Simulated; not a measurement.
```
Al As Li
1.0
     0.00000    5.67580   -5.67580
     5.67580    5.67580    0.00000
     5.67580    0.00000   -5.67580
Al As Li
8 8 1
Direct
  0.49571 0.00479 0.49616
  0.49985 0.50066 0.50035
  0.00400 0.00478 0.49614
  0.00401 0.49647 0.49619
  0.49567 0.00478 0.00448
  0.49572 0.49644 0.00449
  0.99987 0.00054 0.00029
  0.00400 0.49642 0.00448
  0.12416 0.12490 0.12461
  0.12419 0.62758 0.12466
  0.62690 0.12492 0.12463
  0.62406 0.62484 0.12769
  0.12418 0.12494 0.62732
  0.12719 0.62485 0.62455
  0.62406 0.12800 0.62453
  0.62408 0.62487 0.62457
  0.74983 0.75069 0.75036
```

The program warned that a starting moment wasn't kept; spin-polarised, but the moments vanished.

Level of theory: DFT PBEsol, scalar-relativistic, plane waves, PAW.

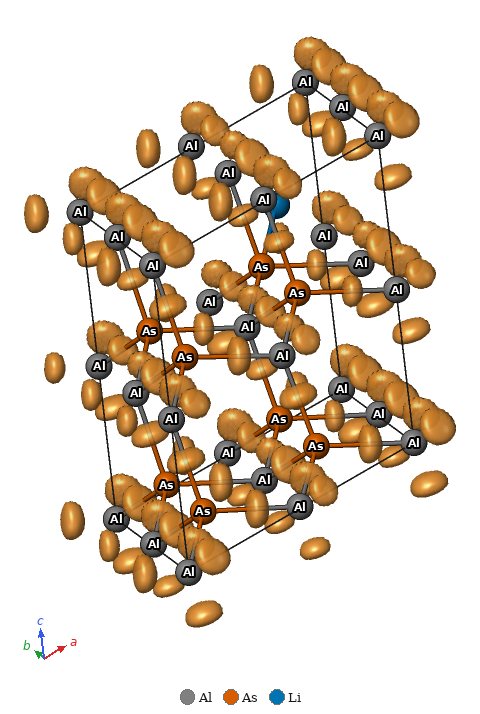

LiAl₈As₈ (cell with a defect). Isosurface of the ELF at 0.85 (orange), seen slightly off an axis. Core shells and regions of very low density are left out. Sticks mark near contacts.

**What do the ELF domains correspond to?**

The ELF exceeds this value in 32 regions between bonded Al–As atoms (shared pairs), counted in one cell of 17 atoms. Regions shared between cells count once.

Values along some short contacts:
Al–As (2.44 Å): the ELF peaks at about 0.90 between the atoms; a covalent bond. Li–As (2.47 Å): the ELF is about 0.60 at the midpoint.

A run of the PBEsol relaxation behind this (17 atoms in its input) needed 13 s on 4 threads of AMD EPYC 9R45 (Zen 5), with a peak memory of 1.3 GiB. The command was `dft run input.yaml --threads 4 --pin off --max-ram 8192MiB --backend cpu --events-out ev --progress --plain --runs-dir out`. The host was shared, and the program was a development build.
